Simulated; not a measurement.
# Geometry relaxation of Ru (part 2 of 2)

Continued. System: Ru (slab, 5 atoms in the cell). Method: DFT PBE, scalar-relativistic, plane waves, PAW, PAW set soft_1, no spin polarisation; cutoff 420 eV, 12×12×1 k-mesh, Gaussian smearing of 0.1 eV. The structure derives from an entry of the Crystallography Open Database. The input holds or restrains some coordinates.

Geometry of the input (Å; fractional positions):
```
2.7198  0.0000  0.0000
-1.3599  2.3554  0.0000
0.0000  0.0000  22.5933
Ru 0.6667  0.3333  0.3098
Ru 0.3333  0.6667  0.4049
Ru 0.6667  0.3333  0.5000
Ru 0.3333  0.6667  0.5951
Ru 0.6667  0.3333  0.6902
```

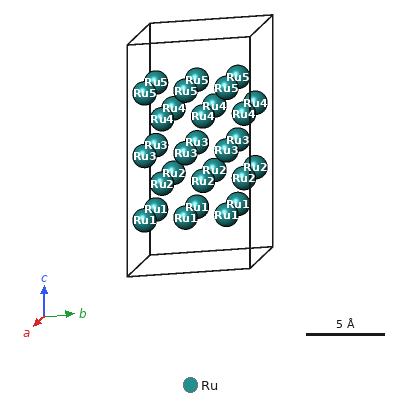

*The geometry at step 2 of the log (spheres-only view of the 2 × 3 repeat of the cell, with the vacuum cut short, seen slightly off an axis; atoms are numbered from 1 in the order of the input).*

### Output, continued
```
SCF iter   1: F=—  HF=-29391.542305 eV  |F-HF|=—  |Δ(HF+E_count)|=         —  Δρ=3.83e-3  dr2=1.09e-1  ethr=1.78e-3  p=0.004 e·Å  D=5.07e-3 V/Å  ΔV_dip=-0.11 eV  dr2_dipole=3.65e-2  V_vac-E_F(+/−)=4.95/5.07 eV  ⟨swp⟩=3.1  Hψ=1688  notcnv=0  defer=33
efield: sawtooth ramp at fractional position 0.9800 (handed on by an earlier solve), width 0.0400; the density the first Hamiltonian is built on has a dipole p = 0.004 e·Å; the dipole correction subtracts the counter field D = 5.07e-3 V/Å, which shifts the + side's vacuum level by -0.11 eV against the − side's; the planar-averaged density in the ramp window peaks in size at 4.0e-6 e/Å³
preconditioner: auto → LDOS  [metal: Δε(μ)=0.012 eV  Ē_g=4.542 eV  σ=0.100 eV  W_gap=0.07  n_scr=16 (ndim 8)  ℏωp=19.5 eV  f_vac=0.469  D(μ)=6.40/eV (n_scr^D=62)  β→1.0]
SCF iter   2: F=—  HF=-29391.540460 eV  |F-HF|=—  |Δ(HF+E_count)|=   1.85e-3  Δρ=1.30e-3  dr2=2.01e-2  ethr=1.36e-4  p=0.004 e·Å  D=5.12e-3 V/Å  ΔV_dip=-0.12 eV  dr2_dipole=1.26e-2  V_vac-E_F(+/−)=4.95/5.07 eV  ⟨swp⟩=1.4  Hψ=1103  notcnv=0  defer=33
SCF iter   3: F=—  HF=-29391.539930 eV  |F-HF|=—  |Δ(HF+E_count)|=   5.29e-4  Δρ=1.28e-3  dr2=3.75e-3  ethr=2.52e-5  p=0.003 e·Å  D=3.51e-3 V/Å  ΔV_dip=-0.08 eV  dr2_dipole=8.40e-5  V_vac-E_F(+/−)=4.98/5.05 eV  ⟨swp⟩=2.6  Hψ=1664  notcnv=0  defer=33
SCF iter   4: F=—  HF=-29391.539041 eV  |F-HF|=—  |Δ(HF+E_count)|=   8.89e-4  Δρ=2.69e-4  dr2=2.43e-4  ethr=4.68e-6  p=0.003 e·Å  D=3.74e-3 V/Å  ΔV_dip=-0.08 eV  dr2_dipole=1.82e-5  V_vac-E_F(+/−)=4.97/5.06 eV  ⟨swp⟩=2.4  Hψ=1545  notcnv=0  defer=33
SCF iter   5: F=-29391.538983 eV  HF=-29391.538990 eV  |F-HF|=6.56e-6  |Δ(HF+E_count)|=   5.09e-5  Δρ=6.13e-5  dr2=8.52e-6  ethr=2.09e-8  p=0.003 e·Å  D=3.72e-3 V/Å  ΔV_dip=-0.08 eV  dr2_dipole=4.56e-6  V_vac-E_F(+/−)=4.97/5.06 eV  ⟨swp⟩=11.2  Hψ=5310  notcnv=0
SCF 3 converged in 5 iterations: F = -29391.538983 eV  dr2 = 8.52e-6
relax step   3: F+E_penalty+E_count = -29391.53898349 eV  Δ(F+E_penalty+E_count) = -1.191e-2 eV  max|allowed force component| = 3.814e-2 eV/Å  Δτ_max = 0.0508 Å  (5 SCF iters, dr2 threshold 1.67e-5 eV, accepted)
SCF iter   1: F=—  HF=-29391.539076 eV  |F-HF|=—  |Δ(HF+E_count)|=         —  Δρ=3.34e-4  dr2=3.53e-4  ethr=1.26e-5  p=0.003 e·Å  D=3.72e-3 V/Å  ΔV_dip=-0.08 eV  dr2_dipole=4.04e-5  V_vac-E_F(+/−)=4.97/5.06 eV  ⟨swp⟩=2.0  Hψ=1538  notcnv=0  defer=16
efield: sawtooth ramp at fractional position 0.9800 (handed on by an earlier solve), width 0.0400; the density the first Hamiltonian is built on has a dipole p = 0.003 e·Å; the dipole correction subtracts the counter field D = 3.72e-3 V/Å, which shifts the + side's vacuum level by -0.08 eV against the − side's; the planar-averaged density in the ramp window peaks in size at 4.5e-6 e/Å³
preconditioner: auto → LDOS  [metal: Δε(μ)=0.044 eV  Ē_g=4.537 eV  σ=0.100 eV  W_gap=0.24  n_scr=16 (ndim 8)  ℏωp=19.5 eV  f_vac=0.468  D(μ)=6.42/eV (n_scr^D=62)  β→1.0]
SCF iter   2: F=—  HF=-29391.539067 eV  |F-HF|=—  |Δ(HF+E_count)|=   9.23e-6  Δρ=1.71e-4  dr2=1.45e-4  ethr=4.41e-7  p=0.003 e·Å  D=3.44e-3 V/Å  ΔV_dip=-0.08 eV  dr2_dipole=6.89e-5  V_vac-E_F(+/−)=4.98/5.06 eV  ⟨swp⟩=2.0  Hψ=1448  notcnv=0  defer=17
SCF iter   3: F=—  HF=-29391.539057 eV  |F-HF|=—  |Δ(HF+E_count)|=   9.99e-6  Δρ=6.58e-5  dr2=1.14e-5  ethr=1.81e-7  p=0.003 e·Å  D=3.54e-3 V/Å  ΔV_dip=-0.08 eV  dr2_dipole=5.63e-7  V_vac-E_F(+/−)=4.98/5.06 eV  ⟨swp⟩=2.0  Hψ=1263  notcnv=0  defer=17
SCF iter   4: F=—  HF=-29391.539058 eV  |F-HF|=—  |Δ(HF+E_count)|=   1.45e-6  Δρ=2.17e-5  dr2=1.56e-6  ethr=1.43e-8  p=0.003 e·Å  D=3.47e-3 V/Å  ΔV_dip=-0.08 eV  dr2_dipole=1.94e-7  V_vac-E_F(+/−)=4.98/5.06 eV  ⟨swp⟩=3.0  Hψ=1703  notcnv=0  defer=17
SCF iter   5: F=—  HF=-29391.539058 eV  |F-HF|=—  |Δ(HF+E_count)|=   1.52e-7  Δρ=6.74e-6  dr2=2.82e-7  ethr=1.95e-9  p=0.003 e·Å  D=3.46e-3 V/Å  ΔV_dip=-0.08 eV  dr2_dipole=9.51e-8  V_vac-E_F(+/−)=4.98/5.06 eV  ⟨swp⟩=2.2  Hψ=1270  notcnv=0  defer=17
SCF iter   6: F=-29391.539058 eV  HF=-29391.539058 eV  |F-HF|=1.56e-9  |Δ(HF+E_count)|=   3.08e-8  Δρ=1.85e-6  dr2=2.04e-8  ethr=1.25e-10  p=0.003 e·Å  D=3.45e-3 V/Å  ΔV_dip=-0.08 eV  dr2_dipole=2.76e-9  V_vac-E_F(+/−)=4.98/5.06 eV  ⟨swp⟩=8.9  Hψ=4035  notcnv=0
SCF 4 converged in 6 iterations: F = -29391.539058 eV  dr2 = 2.04e-8
relax step   4: F+E_penalty+E_count = -29391.53905834 eV  Δ(F+E_penalty+E_count) = -7.484e-5 eV  max|allowed force component| = 5.271e-3 eV/Å  Δτ_max = 0.0042 Å  (6 SCF iters, accepted)
SCF converged after 6 iterations
Free energy (F): -29391.539058 eV
Harris-Foulkes:  -29391.539058 eV  (|F-HF|=1.56e-9)
Internal energy: -29391.507021 eV  (E = F + TS)
E sigma→0 (E₀):  -29391.523040 eV
Entropy (-TS):   -0.032037 eV (-6.407 meV/atom)
Fermi energy:    8.353628 eV
Dipole field:    D = 0.003532 V/Å  (p = 0.002825 e·Å, saw-weighted, corrected)
Work function:   Φ+ = 4.9783 eV   Φ− = 5.0581 eV
Levels:          The Fermi level and band energies are counted from a zero that moves with the ramp; work functions are not
--- Per-component energies (eV) ---
  E_band       = -1467.125969
  E_kinetic    = 2292.513083
  E_local      = -103081.938688  (includes V_loc(G=0)·N_el)
  E_nonlocal   = 2066.434554
  E_hartree    = 49877.918571
  E_xc         = -845.640538
  E_vxc        = -1068.909047  (∫ρ·V_xc dr)
  E_paw        = -17508.127685  (= ΣΔE_a)
  E_vpaw       = -1431.087282  (= ΣTr[D̂ρ^β])
  E_aug_tail   = 0.003188  (compensation charges beyond the density's cutoff)
  E_efield     = 0.000005  (sawtooth field / dipole correction)
  E_vefield    = 0.002293  (∫n·V_field dr)
  E_ewald      = 37807.330488
  E_smearing   = -0.032037  (= −TS)
  E_closure    = 0.000000  (closes the sum)
  Σ components = -29391.539058   (vs F -29391.539058, Δ=0.00e0)
--- Forces (eV/Å), atoms counted from 1 ---
  atom   1  Ru    -0.00000000     0.00000000     0.67555767
  atom   2  Ru     0.00000000     0.00000000    -0.68026709
  atom   3  Ru     0.00000000    -0.00000000     0.00014813
  atom   4  Ru    -0.00000000     0.00000000     0.00527083
  atom   5  Ru    -0.00000000     0.00000000    -0.00072433
  max |Σ_I F_I| component: 1.48e-5 eV/Å
--- Band table (eV; the first three rows and the last of 19) ---
  k-point 0: bands = ["-64.8665", "-64.8076", "-64.6908", "-64.3875", "-64.3308", "-35.2267", "-34.9753", "-34.5492", "-34.4411", "-34.4411", "-34.3872", "-34.3872", "-34.2872", "-34.2872", "-34.2279", "-34.1508", "-33.9714", "-33.9714", "-33.9112", "-33.9112", "0.7296", "1.6668", "2.2650", "2.6346", "2.7606", "5.5310", "5.5310", "5.5854", "5.5854", "5.7079", "5.7643", "5.9105", "5.9105", "6.1141", "6.2260", "6.2260", "6.4760", "6.4760", "7.1131", "7.3629", "7.3629", "8.1316", "8.1316", "8.7355", "8.9279", "8.9279", "9.4072", "9.4072"]
  k-point 1: bands = ["-64.8583", "-64.8001", "-64.6857", "-64.3815", "-64.3245", "-35.2082", "-34.9686", "-34.5816", "-34.4820", "-34.4549", "-34.4068", "-34.3999", "-34.3480", "-34.2960", "-34.2125", "-34.1580", "-34.0144", "-33.9819", "-33.9561", "-33.9220", "0.9743", "1.9002", "2.4688", "2.8637", "2.9883", "5.2545", "5.3422", "5.3904", "5.7007", "5.7024", "5.7489", "5.9380", "5.9735", "6.0869", "6.2175", "6.3494", "6.4162", "6.6532", "6.9712", "7.2725", "7.3031", "7.8554", "8.0737", "8.2553", "8.4092", "8.8928", "9.2668", "9.4278"]
  k-point 2: bands = ["-64.8358", "-64.7797", "-64.6720", "-64.3649", "-64.3074", "-35.1572", "-34.9575", "-34.6909", "-34.6033", "-34.4924", "-34.4738", "-34.4340", "-34.4274", "-34.3206", "-34.2182", "-34.1806", "-34.1192", "-34.0709", "-34.0107", "-33.9516", "1.6284", "2.4750", "2.9466", "3.4069", "3.5160", "4.7569", "4.8683", "4.9326", "5.3247", "5.5664", "5.7514", "6.0946", "6.1185", "6.1310", "6.5322", "6.5652", "6.5853", "6.6102", "6.9298", "7.1413", "7.3223", "7.4294", "7.8989", "8.0281", "8.6808", "8.8190", "9.4617", "9.7045"]
  k-point 18: bands = ["-64.7263", "-64.6726", "-64.6155", "-64.2851", "-64.2249", "-35.0565", "-35.0207", "-34.9903", "-34.9325", "-34.9004", "-34.8103", "-34.7269", "-34.6135", "-34.5157", "-34.4379", "-34.3844", "-34.3496", "-34.3095", "-34.2385", "-34.1866", "3.0406", "3.7209", "3.7996", "3.8021", "4.0232", "4.4199", "4.4370", "4.5820", "4.6132", "5.4908", "5.6933", "5.7571", "6.1912", "6.2298", "6.2947", "6.3243", "7.1466", "7.2681", "8.1424", "8.9388", "8.9974", "9.2073", "9.3708", "9.4165", "9.5181", "15.6371", "15.6384", "15.6457"]
--- Relaxed structure (4 steps of the walk, 4 accepted, 0 SCFs on fresh bases) ---
  F+E_penalty+E_count = -29391.53905834 eV   max|allowed force component| = 5.271e-3 eV/Å
  atoms:
    - { symbol: Ru, position: [0.6666666666666667, 0.3333333333333334, 0.3098260966] }
    - { symbol: Ru, position: [0.33333333333333337, 0.6666666666666667, 0.4049130483] }
    - { symbol: Ru, position: [0.6666666666666667, 0.3333333333333334, 0.5000314369672075] }
    - { symbol: Ru, position: [0.33333333333333337, 0.6666666666666667, 0.5958049794557077] }
    - { symbol: Ru, position: [0.6666666666666667, 0.3333333333333334, 0.6876364303831107] }
```

### Trajectory as extended XYZ (Å, eV, eV/Å), 4 frames, from step=1 to step=4
```
5
Lattice="2.7198 0.0000 0.0000 -1.3599 2.3554 0.0000 0.0000 0.0000 22.5933" Properties=species:S:1:pos:R:3:forces:R:3 step=1 energy=-29391.51350
Ru    1.3599    0.7851    7.0000    0.0000   0.0000   0.6613
Ru    0.0000    1.5703    9.1483    0.0000   0.0000  -0.6814
Ru    1.3599    0.7851   11.2967    0.0000   0.0000   0.0000
Ru    0.0000    1.5703   13.4450    0.0000   0.0000   0.6814
Ru    1.3599    0.7851   15.5933    0.0000   0.0000  -0.6613
5
Lattice="2.7198 0.0000 0.0000 -1.3599 2.3554 0.0000 0.0000 0.0000 22.5933" Properties=species:S:1:pos:R:3:forces:R:3 step=2 energy=-29391.52708
Ru    1.3599    0.7851    7.0000    0.0000   0.0000   0.6827
Ru    0.0000    1.5703    9.1483    0.0000   0.0000  -0.6725
Ru    1.3599    0.7851   11.3020    0.0000   0.0000  -0.1679
Ru    0.0000    1.5703   13.4557    0.0000   0.0000  -0.3589
Ru    1.3599    0.7851   15.4862    0.0000   0.0000   0.5171
5
Lattice="2.7198 0.0000 0.0000 -1.3599 2.3554 0.0000 0.0000 0.0000 22.5933" Properties=species:S:1:pos:R:3:forces:R:3 step=3 energy=-29391.53898
Ru    1.3599    0.7851    7.0000    0.0000   0.0000   0.6805
Ru    0.0000    1.5703    9.1483    0.0000   0.0000  -0.6611
Ru    1.3599    0.7851   11.2999    0.0000   0.0000  -0.0107
Ru    0.0000    1.5703   13.4654    0.0000   0.0000  -0.0381
Ru    1.3599    0.7851   15.5370    0.0000   0.0000   0.0288
5
Lattice="2.7198 0.0000 0.0000 -1.3599 2.3554 0.0000 0.0000 0.0000 22.5933" Properties=species:S:1:pos:R:3:forces:R:3 step=4 energy=-29391.53906
Ru    1.3599    0.7851    7.0000    0.0000   0.0000   0.6756
Ru    0.0000    1.5703    9.1483    0.0000   0.0000  -0.6803
Ru    1.3599    0.7851   11.2974    0.0000   0.0000   0.0001
Ru    0.0000    1.5703   13.4612    0.0000   0.0000   0.0053
Ru    1.3599    0.7851   15.5360    0.0000   0.0000  -0.0007
```

### Key numbers

| quantity | value |
| --- | --- |
| outcome | converged under the restraints of the input |
| electrons treated | 80 |
| free energy | −29391.5391 eV |
| work function, top face | 4.98 eV |
| work function, bottom face | 5.06 eV |
| Fermi energy | 8.354 eV |
| gap on the k-point mesh | none (metallic) |
| final volume | 144.74 Å³ |
| work function (upper face) | 4.98 eV |
| largest force (length of the vector) at the end, held atoms and coordinates included | 0.680 eV/Å |
| hardware | 2 threads of Arm Neoverse N1, 98 GiB of memory available, shared host |
| wall time | 47 s (CPU time 92 s) |
| peak memory | 0.41 GiB |
